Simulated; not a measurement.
Consider Lu.

Space group R-3m; spin-polarised. The cell comes from a database of computed structures, not from a measurement.

```cif
data_structure
_symmetry_space_group_name_H-M 'P 1'
_symmetry_Int_Tables_number 1
_cell_length_a 3.4815
_cell_length_b 3.4815
_cell_length_c 25.4554
_cell_angle_alpha 90.000
_cell_angle_beta 90.000
_cell_angle_gamma 120.000
_cell_volume 267.20
loop_
_atom_site_label
_atom_site_type_symbol
_atom_site_fract_x
_atom_site_fract_y
_atom_site_fract_z
_atom_site_occupancy
Lu1 Lu 0.66667 0.33333 0.33333 1
Lu2 Lu 0.33333 0.66667 0.66667 1
Lu3 Lu 0.00000 0.00000 0.00000 1
Lu4 Lu 0.00000 0.00000 0.77831 1
Lu5 Lu 0.66667 0.33333 0.11164 1
Lu6 Lu 0.33333 0.66667 0.44498 1
Lu7 Lu 0.66667 0.33333 0.55502 1
Lu8 Lu 0.33333 0.66667 0.88836 1
Lu9 Lu 0.00000 0.00000 0.22169 1
```

These are results of DFT PBE, scalar-relativistic, plane waves, PAW, not measurements.

Q: What makes up the frontier states of this crystal?

A: The calculation finds no gap at the Fermi level.
The states at the Fermi level: Lu 5d (95 %) by Löwdin projection on a minimal orbital set.

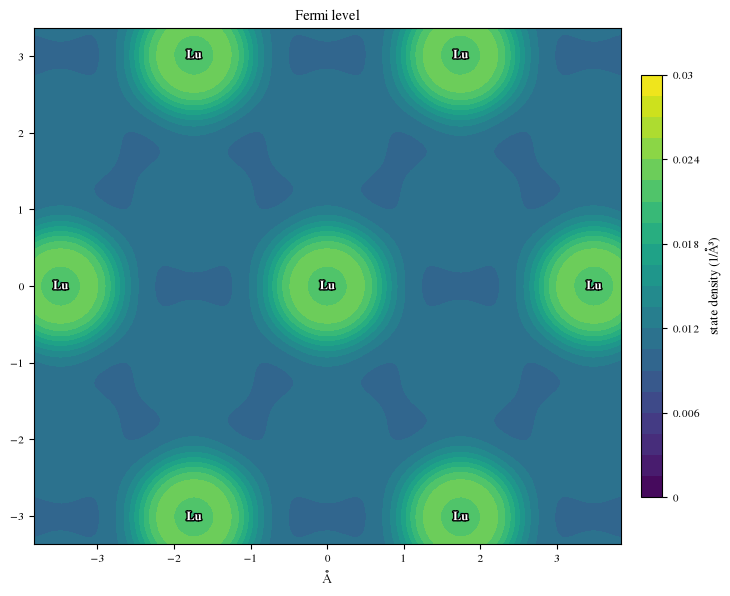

Computed densities of these states (window −0.25 to +0.25 eV about the Fermi level) on the (001) plane of the conventional cell.

In a PAW calculation such maps are meaningful between the atoms, not at the nuclei.

The run took 7.5 min on 2 threads of Arm Neoverse N1, with other jobs on the host, peak memory 1.9 GiB.
